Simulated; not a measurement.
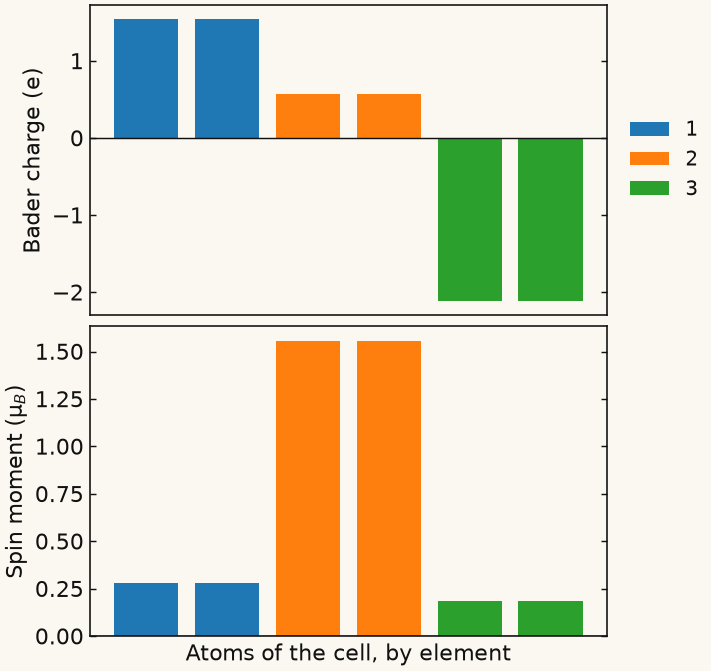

Bader charges of the atoms (positive: electrons lost), with their spin moments below.

System: YTiGe, space group I4/mmm (No. 139), 6 atoms in the cell; a = 4.08 Å, b = 4.08 Å, c = 8.20 Å, α = 75.61°, β = 75.61°, γ = 90.00°.

Computed with an electronic-structure code: DFT with HSE06, PAW plane waves, spin-polarised, 5×5×5 k mesh, 420 eV cutoff, Fermi-Dirac smearing of 0.067 eV.

Question: Which number is which element?

Answer: 1 is Y; 2 is Ti; 3 is Ge. The Bader charges are Y +1.54 e, Ti +0.58 e and Ge −2.12 e.

The atoms aren't at rest in this cell (largest force 1.2 eV/Å), so the relaxed material can differ.

The run behind this (6 atoms in its input) needed 6.6 min (wall time) on 2 threads (processor not recorded). The program was a development build.
